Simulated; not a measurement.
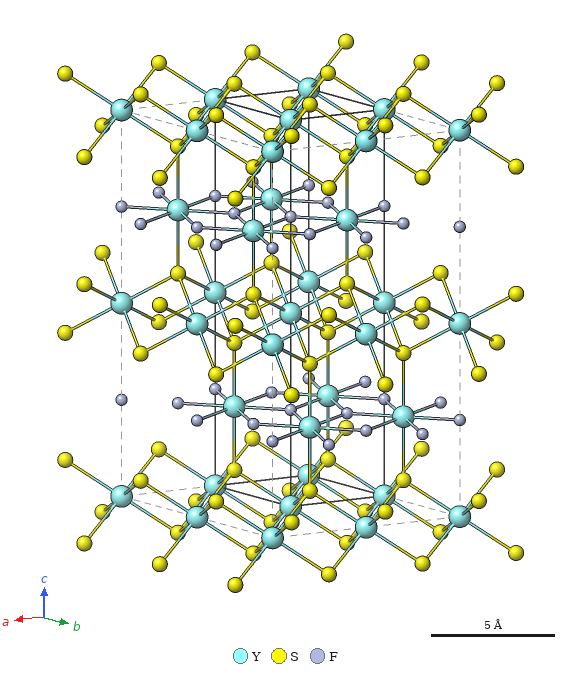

A ball-and-stick rendering, viewed from a general direction. The conventional unit cell (solid box) is repeated to 2×2×1 cells. Some neighbours outside the box are added.

Size of the cell: a = 4.062 Å, b = 4.062 Å, c = 16.693 Å, α = 90.00°, β = 90.00°, γ = 120.00°.

The composition is YSF.

Q: Which of the 230 space groups is it?

A: P6_3/mmc (No. 194), with Y on 2a, Y on 2c, S on 4f, F on 2b and F on 2d.

Q: Describe the environment of the S atoms.

A: Four Y in a distorted tetrahedral arrangement at about 2.7 Å.

Q: Which atoms are bonded to F?

A: Each F has three Y in a trigonal planar arrangement at about 2.3 Å.

Q: Does the bonding give isolated units, chains, sheets or a framework?

A: The bonds build a three-dimensional framework.

Its origin is a structure as deposited in the Crystallography Open Database. The atoms were relaxed in a fixed cell with DFT, PBE, plane-wave PAW, scalar-relativistic.

Cost: the run behind this (12 atoms in its input) took 38 s of wall time on one thread of Arm Neoverse V1. Command: `dft run input.yaml --threads 1 --pin off --max-ram 2560MiB --backend cpu --events-out ev --progress --plain --runs-dir out`. The host was shared, and the program was a development build.
